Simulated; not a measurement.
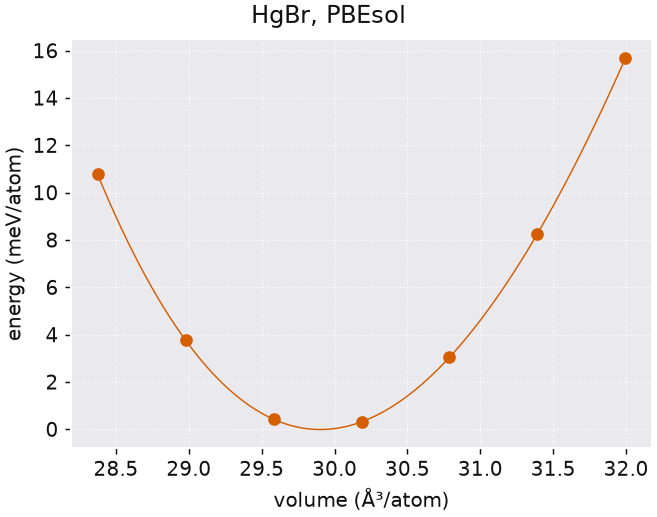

The picture above shows the energy against volume for HgBr, space group I4/mmm (No. 139).

Starting cell:
```
Hg Br
1.0
    -2.33000    2.33000    5.56000
     2.33000   -2.33000    5.56000
     2.33000    2.33000   -5.56000
Hg Br
2 2
Cartesian
  0.0000 0.0000 9.8301
  0.0000 0.0000 1.2899
  0.0000 0.0000 7.2614
  0.0000 0.0000 3.8586
```

Calculation: all-electron LAPW DFT, no spin polarisation; energies at scaled volumes of the given cell, shape and fractions fixed, counted from the fit's minimum, third-order Birch-Murnaghan fit. Level: PBEsol.

- k mesh: 8×8×8
- occupations: Fermi–Dirac
- smearing width: 0.05 eV
- potentials: all electron LAPW, scalar relativistic
- program settings: basis error eV/atom 0.001

From this curve and the settings, what does the calculation give for the pressure at the same points?

The pressure falls from 2.39 GPa at volume 28.37 Å³/atom to −2.23 GPa at 32.00 Å³/atom, and changes sign near 29.91 Å³/atom.

```
volume (Å³/atom)  pressure (GPa)
           28.37            2.39
           28.98            1.35
           29.58            0.44
           30.18           -0.36
           30.79           -1.07
           31.39           -1.69
           32.00           -2.23
```

Caveats: spin-orbit coupling left out, heavy elements; shape and atomic fractions are frozen while scaling, which makes layered, chain and framework solids too stiff.

Time and hardware: the PBEsol equation of state behind this (4 atoms in its input) needed 13 min of wall time on 2 threads of Arm Neoverse V1. The host was shared, and the program was a development build.
